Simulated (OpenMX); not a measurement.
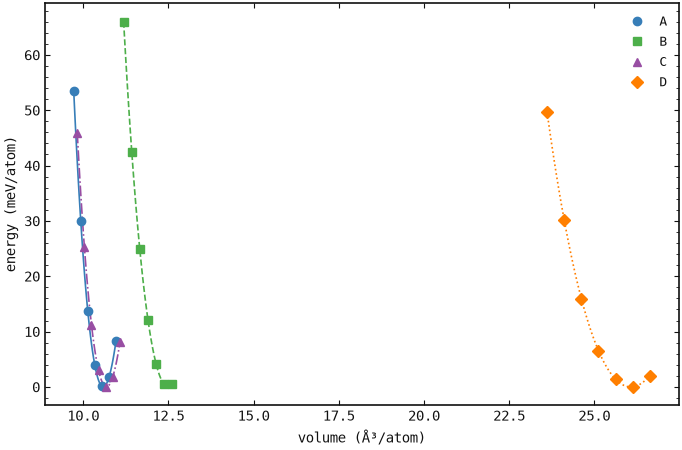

Plotted: energy against volume, with one curve for each compound, for AlN, CdS, SiC and ZnO (all in space group P6_3mc (No. 186)). The labels are replaced by letters.

Method: DFT in numerical atomic orbitals with pseudopotentials, no spin polarisation; energies at scaled volumes of the given cell, shape and fractions fixed, counted from the fit's minimum, third-order Birch-Murnaghan fit (OpenMX 3.8.5). Level: PBE.

occupations Fermi–Dirac; smearing width 0.05 eV; potentials OpenMX 2013 PBE set.

Which letter stands for which compound?

Answer. A: SiC; B: ZnO; C: AlN; D: CdS.

Keep in mind: the atomic fractions, and in a volume scan the shape, are frozen while scaling, which makes layered, chain and framework solids too stiff.

Time and hardware: 28 of the runs behind this (PBE single point; inputs of 4 atoms) took 85 s to 2.7 min of wall time each (median 2.1 min), on one thread of various AMD EPYC, Arm Neoverse and Intel Xeon processors. The hosts were shared, so the times are rough.
